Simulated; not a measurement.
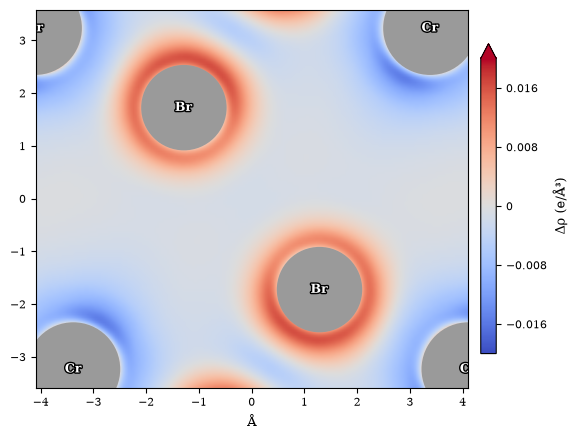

CrBr2: difference of two self-consistent densities at the same geometry, ρ(r2SCAN) − ρ(LDA), on the (010) plane of the conventional cell. Grey discs cover the cores, where the PAW densities can't be compared. Cores are masked to 0.9 Å (Cr) and 0.8 Å (Br).

Space group C2/m; not relaxed (largest force 0.6 eV/Å); spin-polarised. The cell comes from a database of computed structures, not from a measurement.

Both runs: unnamed code, scalar-relativistic, plane waves and PAW, same cutoff, k-points and PAW files (made with PBE).

What differs between the two levels of theory?

Answer. Against LDA, and outside the masked cores, the largest gain, 0.017 e/Å³, lies 0.9 Å from a bromine nucleus, and the largest loss lies at the edge of the masked core of Cr.
- Bader charges are Cr +1.09 and Br −0.55 e with LDA and Cr +1.24 and Br −0.62 e with r2SCAN.
- At this volume the pressure is −4 GPa with LDA and −1 GPa with r2SCAN.
- The gap on the mesh is 0.26 eV with LDA and 1.07 eV with r2SCAN.
- The integrated |spin density| goes from 4.2 to 4.2 μB in the cell of the calculation.

Run times: 100 s (r2SCAN) and 52 s (base cell), on 2 threads of Arm Neoverse N1, with other jobs on the host.
